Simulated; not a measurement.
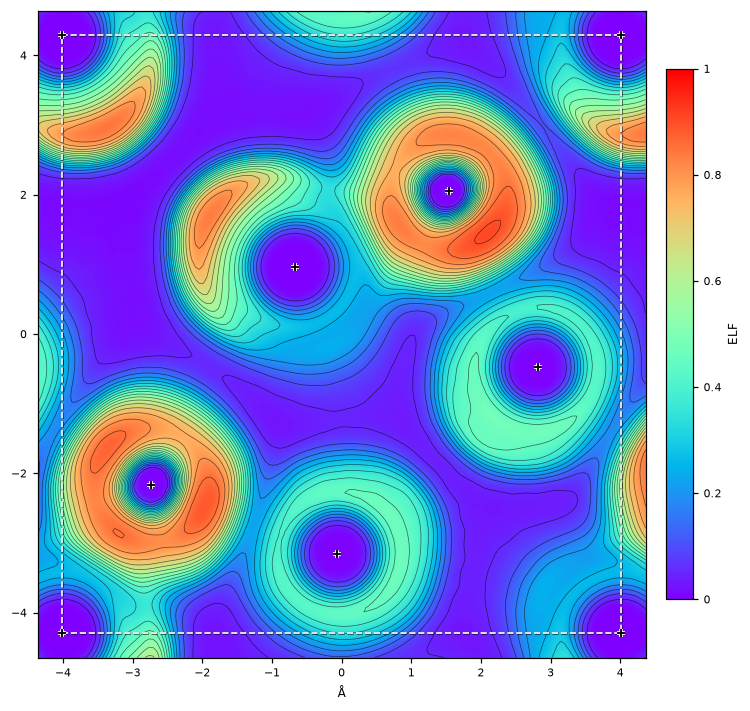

The ELF on a plane through atoms (crosses mark nuclei in the plane).

Theory: DFT r2SCAN, scalar-relativistic, plane waves, PAW.

Candidates:
A. TlAsS2, a = 6.04 Å, b = 11.25 Å, c = 12.14 Å, α = 90.00°, β = 104.65°, γ = 90.00°. Space group P2₁/c; not relaxed (largest force 0.3 eV/Å).
B. LuInPd, a = 7.71 Å, b = 7.71 Å, c = 3.63 Å, α = 90.00°, β = 90.00°, γ = 120.00°. Space group P-62m; a structure from a database of computed crystals, not necessarily the ambient phase.
C. CuSbPbS3, a = 7.75 Å, b = 8.03 Å, c = 8.59 Å, α = 90.00°, β = 90.00°, γ = 90.00°. Space group Pmn2₁; computed pressure about 2 GPa in this cell; computed without spin polarisation.

> Which candidate gave the map?

Candidate C: CuSbPbS3 on the (100) plane of the conventional cell, which holds Sb, Pb and S. Sb–S (2.49 Å): the ELF peaks at about 0.85 in the valence shell of S, 0.8 Å from its nucleus, and is about 0.65 at the midpoint. Pb–S (2.83 Å): the ELF peaks at about 0.90 in the valence shell of S, 0.8 Å from its nucleus, and drops to about 0.20 between the two atoms.

Wall time of the runs: r2SCAN cell relaxation (9 atoms), 13 min on 4 threads; r2SCAN single point (2 runs, 24 to 32 atoms), 19 to 34 min each on 8 threads. They ran on AMD EPYC (Zen 3) or Intel Xeon at 2.5 GHz (Skylake/Cascade Lake). The times give a sense of scale, and aren't a controlled comparison. The hosts were shared with other jobs. The program was a development build.
